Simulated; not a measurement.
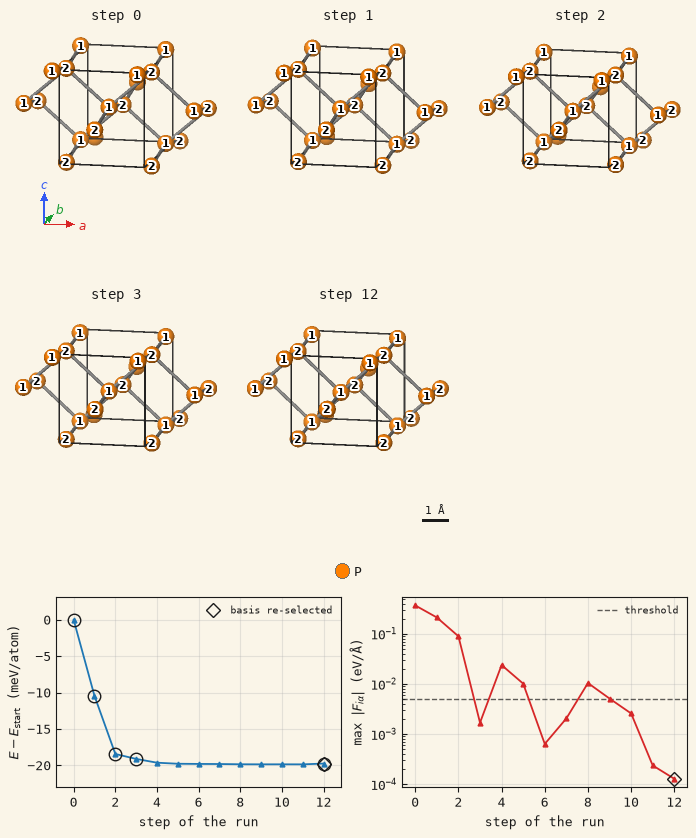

Frames of a relaxation of crystalline P (set up in Imma), marked on the history of the run. A ball-and-stick model of the conventional cell (2 times the calculation's cell), seen slightly off an axis. Lengths and directions refer to the drawn axes.

Method: DFT PBE+D3(BJ), scalar-relativistic, plane waves, PAW. Settings: plane-wave cutoff 420 eV; k-point mesh 16 × 16 × 16; occupations gaussian; smearing width 0.1 eV; no spin polarisation; cell and atoms relaxed; force threshold 0.005 eV/Å; at most 80 steps.

### Describe the path.

The largest moves relative to the cell, 0.092 Å, are those of P1 and P2. P1 goes along −c. Cell: a 3.383 → 3.406 Å (+0.7 %), b 5.030 → 4.859 Å (−3.4 %), c 3.718 → 3.458 Å (−7.0 %). Volume −9.5 %. Among the contacts that change: P1–P2 2.546 → 2.437 Å, P1–P2 (another image) 2.236 → 2.299 Å. Among the angles between lasting bonds that change: P2–P1–P2 162.1° → 171.3°, P2–P1–P2 95.8° → 92.9°, P2–P1–P2 98.3° → 95.6°. The space group stays Imma (No. 74). After 11 accepted moves (12 points after the start) the energy has fallen by 19.7 meV per atom. The largest force component goes from 0.37 to 0.00013 eV/Å. The pressure goes from −1.84 to −0.01 GPa. At 1 point the geometry stayed and the basis and grid were re-selected for the new cell (energy shift of 0.1 meV per atom at most each time). Cost: 3.1 min on 1 thread of Intel(R) Xeon(R) Platinum 8259CL CPU @ 2.50GHz (Skylake/Cascade Lake) (shared host), peak memory 0.56 GiB. Energy changes below include the shifts from bases selected anew. From step 0 to 1: P atoms move most (0.02 Å), volume −3.1 %, energy −10.4 meV per atom. From step 1 to 2: P atoms move most (0.03 Å), volume −4.1 %, energy −8.0 meV per atom. From step 2 to 3: P atoms move most (0.02 Å), volume −0.3 %, energy −0.7 meV per atom. From step 3 to 12: P atoms move most (0.02 Å), volume −2.4 %, energy −0.6 meV per atom.

| step | E − E(0), meV/atom | largest force component, eV/Å | pressure, GPa | volume, Å³/atom | note |
| --- | --- | --- | --- | --- | --- |
| 0 | 0.00 | 0.3673 | -1.84 | 15.817 |  |
| 1 | -10.45 | 0.2114 | -0.58 | 15.325 |  |
| 2 | -18.42 | 0.0892 | 0.38 | 14.696 |  |
| 3 | -19.10 | 0.0017 | -0.71 | 14.657 |  |
| 4 | -19.62 | 0.0238 | -0.09 | 14.546 |  |
| 5 | -19.77 | 0.0102 | -0.06 | 14.441 |  |
| 6 | -19.79 | 0.0006 | -0.01 | 14.425 |  |
| 7 | -19.80 | 0.0021 | -0.01 | 14.405 |  |
| 8 | -19.84 | 0.0104 | 0.07 | 14.325 |  |
| 9 | -19.85 | 0.0051 | 0.03 | 14.299 |  |
| 10 | -19.84 | 0.0026 | -0.06 | 14.327 |  |
| 11 | -19.85 | 0.0002 | 0.00 | 14.309 |  |
| 12 | -19.74 | 0.0001 | -0.01 | 14.309 | same geometry, new basis |
